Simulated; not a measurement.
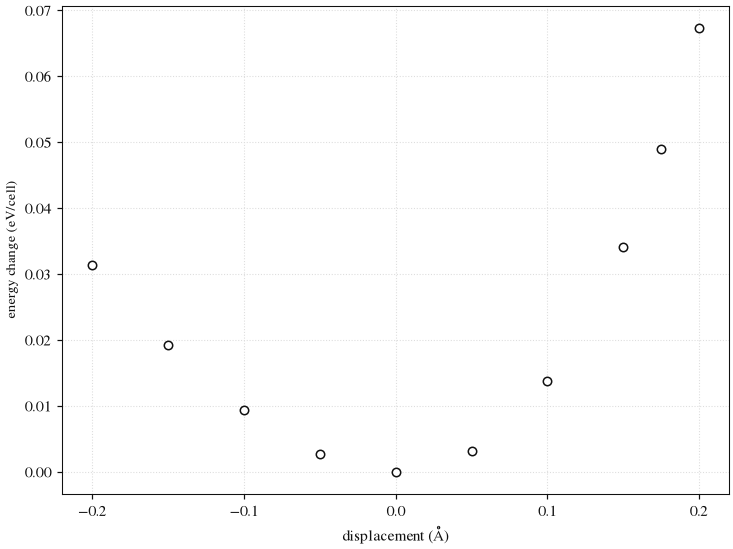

Plotted: energy change against displacement for CuI, space group F-43m (No. 216).

The given structure:
```xyz
2
Lattice="0.0000 3.0315 3.0315 3.0315 0.0000 3.0315 3.0315 3.0315 0.0000" Properties=species:S:1:pos:R:3 pbc="T T T"
Cu    4.5473    4.5473    4.5473
I     0.0000    0.0000    0.0000
```

Calculation: all atoms of one element of a crystal moved along a line, all else fixed, by plane-wave density functional theory with PAW datasets, free energies less that of the undisturbed cell, pressure positive in compression; scalar-relativistic. Level: PBEsol, no spin polarisation.

- wave cutoff: 420 eV
- k mesh: 8×8×8
- occupations: Gaussian
- smearing width: 0.05 eV
- k shift: (0, 0, 0) (mesh steps)
- start: as given
- moved element: I
- direction: (−0.5774, −0.5774, −0.5774) (Cartesian unit vector)

From this curve and the settings, what does the calculation give for the force along the direction (sum over moved atoms), pressure and gap on the k mesh at the same points?

The force along the direction (sum over moved atoms) falls from 0.26 eV/Å at displacement −0.200 Å to −0.81 eV/Å at 0.200 Å, and changes sign near 0.000 Å. The pressure goes from −2.019 GPa at displacement −0.200 Å to −1.621 GPa at 0.200 Å, not monotonically, with a low of −2.596 GPa at 0.000 Å. The gap on the k mesh stays open and runs from 1.026 eV at displacement −0.200 Å to 1.131 eV at 0.200 Å, with its least value, 0.997 eV, at 0.050 Å.

```tsv
displacement (Å)	force along the direction (sum over moved atoms) (eV/Å)	pressure (GPa)	gap on the k mesh (eV)
-0.200	0.26	-2.019	1.026
-0.150	0.22	-2.248	1.012
-0.100	0.17	-2.430	1.003
-0.050	0.10	-2.552	1.000
0.000	0.00	-2.596	1.007
0.050	-0.13	-2.545	0.997
0.100	-0.30	-2.381	1.016
0.150	-0.53	-2.080	1.062
0.175	-0.66	-1.872	1.094
0.200	-0.81	-1.621	1.131
```

Limits of the calculation: reference crystal is not relaxed.

Run times: 10 of the runs behind this (PBEsol single point; inputs of 2 atoms) took 4 to 7.9 s of wall time each (median 7 s), on one thread (processor not recorded). The program was a development build.
